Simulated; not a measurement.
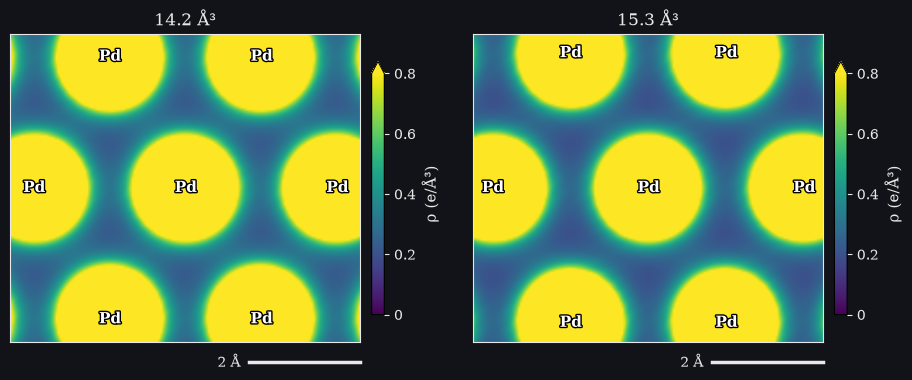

Pd. The valence charge density (pseudo) of cells scaled evenly to different volumes (given per atom above each panel), on the (001) plane of each (indices in the axes of the cell below), at one length scale and on one colour scale.

Computed with Kohn-Sham DFT of a periodic cell, rPW86-PBE, built-in PAW.

Core electrons are frozen (PAW), and the valence fields are smoothed inside the atomic spheres.

The largest cell:

```cif
data_structure
_symmetry_space_group_name_H-M 'P 1'
_symmetry_Int_Tables_number 1
_cell_length_a 2.7890
_cell_length_b 2.7890
_cell_length_c 2.7890
_cell_angle_alpha 60.000
_cell_angle_beta 60.000
_cell_angle_gamma 60.000
_cell_volume 15.34
loop_
_atom_site_label
_atom_site_type_symbol
_atom_site_fract_x
_atom_site_fract_y
_atom_site_fract_z
_atom_site_occupancy
Pd1 Pd 0.00000 0.00000 0.00000 1
```

| volume (Å³/atom) | Pd–Pd contact in the plane (Å) | ρ at its midpoint (e/Å³) | pressure (GPa) | 
| --- | --- | --- | --- |
| 14.16 | 2.716 | 0.315 | 28.6 | 
| 14.75 | 2.753 | ? | ? | 
| 15.34 | 2.789 | 0.277 | 9.7 | 

**Estimate the missing row, and compare with the calculation.**

Over the known rows ln ρ falls by 1.76 per Å of Pd–Pd distance (the line through the two), which gives 0.295 e/Å³ at 2.753 Å; the calculation gives 0.295 e/Å³. For the pressure, a straight line in volume between the neighbouring rows gives 19.1 GPa; the calculation gives 18.1, lower because pressure rises ever faster on compression.

Time and hardware: 3 timed runs behind this (rPW86-PBE single point) took 1.4 s of wall time each, on 2 threads of Arm Neoverse N1. Launch command: `dft run input.yaml --threads 2 --pin off --max-ram 5120MiB --backend cpu --events-out ev --progress --plain --runs-dir out`. The hosts were shared, so the times are rough. The program was a development build.
